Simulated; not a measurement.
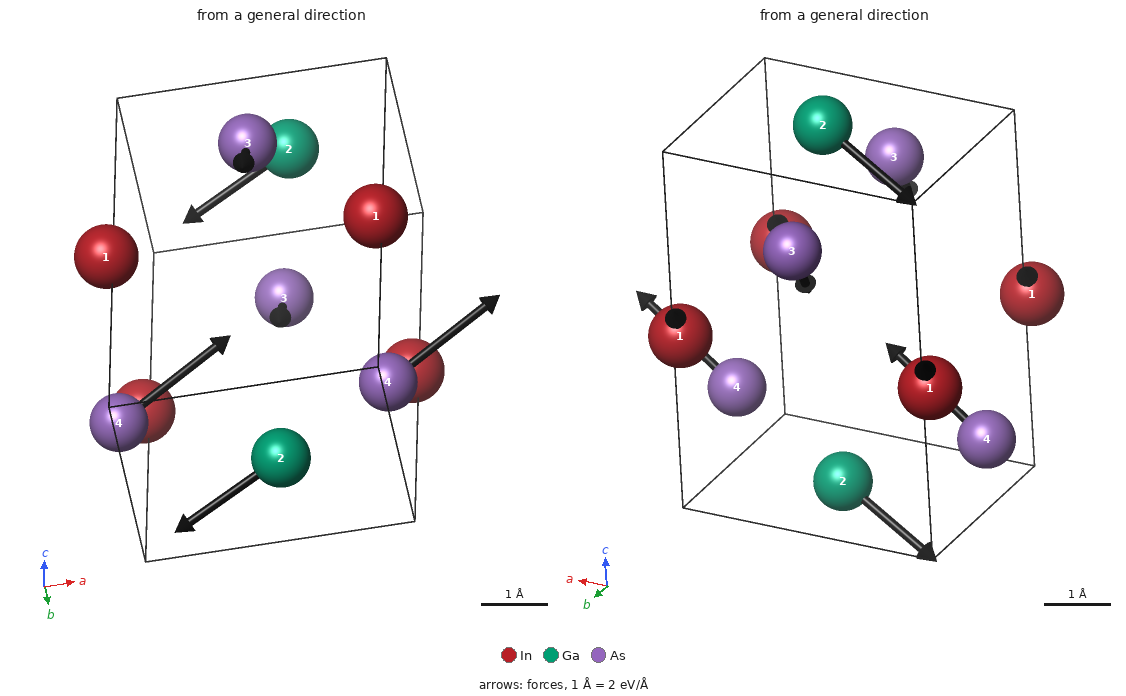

Crystal structure, spheres-only style, seen from two general directions. Atoms at the boundary of the simulation cell (the box) are drawn once for each face, edge or corner they touch. The arrows are the computed forces on the atoms.

System: InGaAs$_{2}$. Method used: DFT r2SCAN, scalar-relativistic, plane waves, PAW. It ran with plane waves up to 500 eV, k-points on an 8×8×6 grid, Gaussian smearing of 0.03 eV, no spin polarisation.

**Is the structure at a minimum of the energy?**

No. The atoms still feel forces of up to about 3.5 eV/Å, far above a usual threshold of 0.01 to 0.03 eV/Å.

**How big are the forces on each element on average?**

Mean magnitudes: about In 1.2 eV/Å, Ga 3.1 eV/Å, As 2.6 eV/Å.

Starting structure: a structure listed in the Materials Project. The cell was then strained or its atoms displaced on purpose. It went into a calculation with the program.

The r2SCAN single point behind this (4 atoms in its input) took 82 s of wall time on 2 threads of Arm Neoverse V1, with a peak memory of 1.1 GiB. The host was shared, and the program was a development build.
